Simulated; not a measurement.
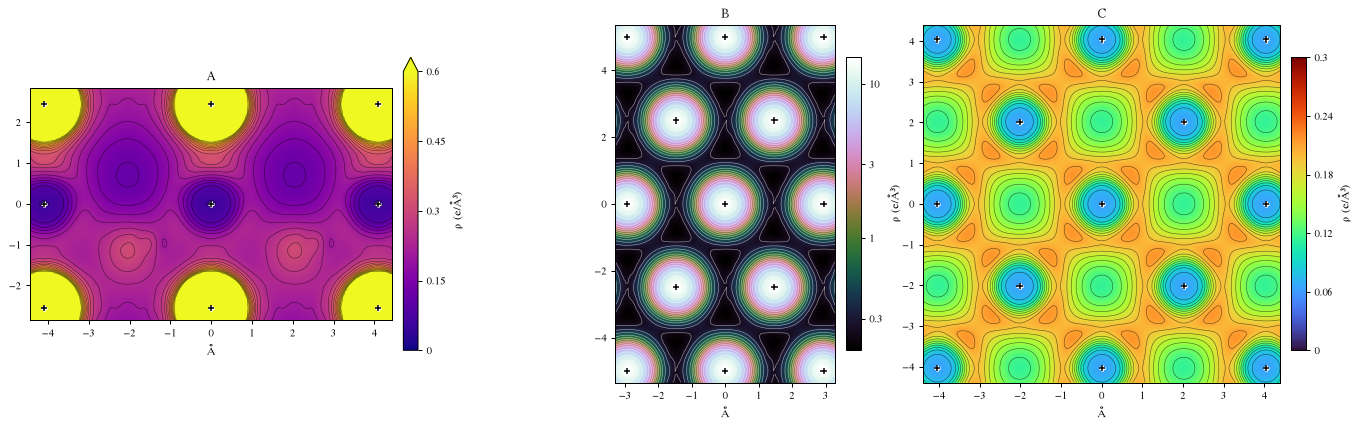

The valence pseudo-density of 3 systems, each on a plane through atoms (crosses mark nuclei in the plane).

Method: DFT PBE, scalar-relativistic, plane waves, PAW.

System 1: Au, the (011̄) plane of the conventional cell. Space group I4/mmm; a structure from a database of computed crystals, not necessarily the ambient phase; changed on purpose from its base cell (volume × 0.97, shape and atoms relaxed); computed pressure about 5 GPa in this cell.

System 2: Al, the (100) plane of the conventional cell. Space group Fm-3m; computed without spin polarisation.

```cif
data_structure
_symmetry_space_group_name_H-M 'P 1'
_symmetry_Int_Tables_number 1
_cell_length_a 4.0406
_cell_length_b 4.0406
_cell_length_c 4.0406
_cell_angle_alpha 90.000
_cell_angle_beta 90.000
_cell_angle_gamma 90.000
_cell_volume 65.97
loop_
_atom_site_label
_atom_site_type_symbol
_atom_site_fract_x
_atom_site_fract_y
_atom_site_fract_z
_atom_site_occupancy
Al1 Al 0.00000 0.00000 0.00000 1
Al2 Al 0.50000 0.50000 0.00000 1
Al3 Al 0.50000 0.00000 0.50000 1
Al4 Al 0.00000 0.50000 0.50000 1
```

System 3: Al3Cu2, the (100) plane of the conventional cell. Space group P-3m1; a cell that goes back to a database of computed crystals (as listed there, or changed since), not necessarily the ambient phase; computed pressure about 4 GPa in this cell; computed without spin polarisation.

```
Al Cu
1.0
     4.09195    0.00000    0.00000
    -2.04598    3.54373    0.00000
     0.00000    0.00000    4.99278
Al Cu
3 2
Direct
  0.00000 0.00000 0.00000
  0.33333 0.66667 0.34993
  0.66667 0.33333 0.65007
  0.33333 0.66667 0.83951
  0.66667 0.33333 0.16049
```

Question: Which map belongs to which system?

Answer: Panel A is system 3, Al3Cu2: the plane holds Al and Cu. Al–Cu (2.44 Å): the density is about 0.33 e/Å³ at the midpoint. Panel B is system 1, Au: the plane holds Au. Au–Au (2.90 Å): the density is about 0.28 e/Å³ at the midpoint. Panel C is system 2, Al: the plane holds Al. Al–Al (2.86 Å): ρ at the midpoint is about 0.2 e/Å³.

Wall time of the runs: PBE cell relaxation, 2.4 s on 2 threads of Arm Neoverse V1; PBE fixed-volume relaxation (2 atoms), 13 s on one thread of Intel Xeon 6975P-C (Granite Rapids); PBE single point (5 atoms), 45 s on one thread of Intel Xeon at 2.5 GHz (Skylake/Cascade Lake). Launch command of the longest: `dft run input.yaml --threads 1 --pin off --max-ram 2560MiB --backend cpu --events-out ev --progress --plain --runs-dir out`. The times give a sense of scale, and aren't a controlled comparison. The hosts were shared with other jobs. The program was a development build.
